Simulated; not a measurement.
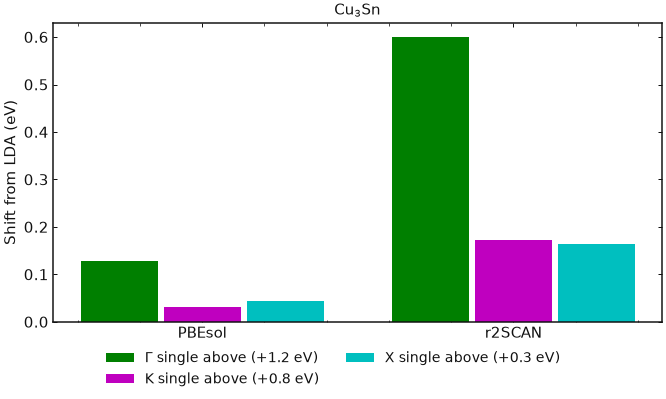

Levels near the Fermi level of Cu₃Sn, space group Fm-3m (No. 225), 4 atoms in the primitive cell (cubic a = 6.166 Å), a metal, by three methods on one cell, as shifts from LDA. Each level is counted from the Fermi level of its run and named by k point, degeneracy (spin aside) and side; the legend gives its LDA energy. The cell is at −10 GPa in LDA.

Question: Which method departs most from LDA, and how?

Answer: r2SCAN: it moves Γ single above by +0.60 eV, K single above by +0.17 eV and X single above by +0.16 eV. At these levels the other method stays within 0.13 eV of LDA.

| method | Γ single above (eV) | K single above (eV) | X single above (eV) |
| --- | --- | --- | --- |
| LDA | 1.16 | 0.78 | 0.31 |
| PBEsol | 1.29 | 0.81 | 0.35 |
| r2SCAN | 1.76 | 0.95 | 0.47 |

Settings. LDA: all-electron LAPW, 8×8×8 k mesh, Fermi-Dirac smearing of 0.05 eV. PBEsol: all-electron LAPW, 8×8×8 k mesh, Fermi-Dirac smearing of 0.05 eV. r2SCAN: all-electron LAPW, 8×8×8 k mesh, Fermi-Dirac smearing of 0.05 eV. No run carries moments or holds spin-orbit coupling.

Spin-orbit coupling is left out, which matters for Sn. The cell comes from a database of computed structures, and whether it is the stable form of this composition wasn't checked. The Fermi levels are those of this mesh and smearing.

Wall-clock times with 4 atoms in the input: LDA band structure, 21 s; PBEsol band structure, 23 s; r2SCAN band structure, 26 s. They ran on 2 threads of Arm Neoverse V1. Launch command: `dft run input.yaml --threads 2 --pin off --max-ram 8192MiB --backend cpu --events-out ev --progress --plain --runs-dir out`. Each time covers all that its run computed. The hosts were shared with other jobs. The program was a development build.
